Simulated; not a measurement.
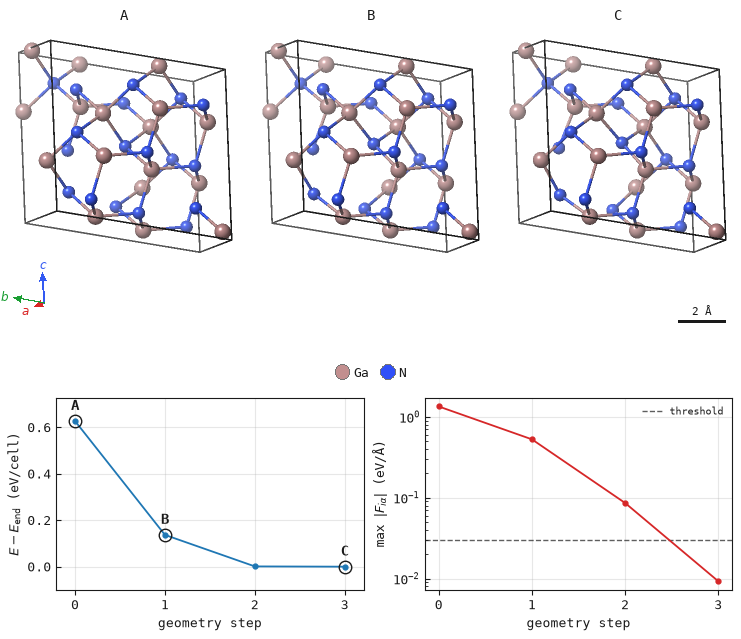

Frames of a relaxation of a defect cell of composition Ga17N18, marked on the history of the run. A ball-and-stick model of the cell of the calculation (origin shifted), seen from a free direction.

All numbers below come from an electronic-structure code, DFT PBE, scalar-relativistic, plane waves, PAW. Set-up: plane-wave cutoff 420 eV; k-point mesh 2 × 2 × 2; occupations gaussian; smearing width 0.02 eV; mesh shifted by (0.5, 0.5, 0.5); collinear spin; atoms relaxed in a fixed cell; force threshold 0.03 eV/Å; at most 40 steps.

Question: What happens along the run?

Answer: The largest move is that of an N atom, 0.23 Å along [−2 −1 2]. Largest moves by element: N 0.23 Å, Ga 0.02 Å. The lattice vectors keep their values. Near-neighbour distances that change, for instance: Ga–N 2.009 → 1.917 Å, Ga–N 1.993 → 1.926 Å, Ga–N 1.971 → 1.922 Å, Ga–N 1.947 → 1.917 Å. Bond angles that change, for instance: N–Ga–N 110.7° → 103.1°, Ga–N–Ga 107.3° → 114.6°, N–Ga–N 108.9° → 101.9°. The energy falls by 0.627 eV per cell of the calculation in 3 geometry steps. The largest force component goes from 1.3 to 0.0093 eV/Å. Cost: 110 s on 8 threads of Arm Neoverse V1, on a shared host, peak memory 3.1 GiB. From step 0 to 1: N atoms move most (0.14 Å), energy −0.490 eV per cell of the calculation. From step 1 to 3: N atoms move most (0.08 Å), energy −0.137 eV per cell of the calculation.

Limits of the set-up: the periodic images lie only 7.7 Å apart, so the values are limited by the cell's size.
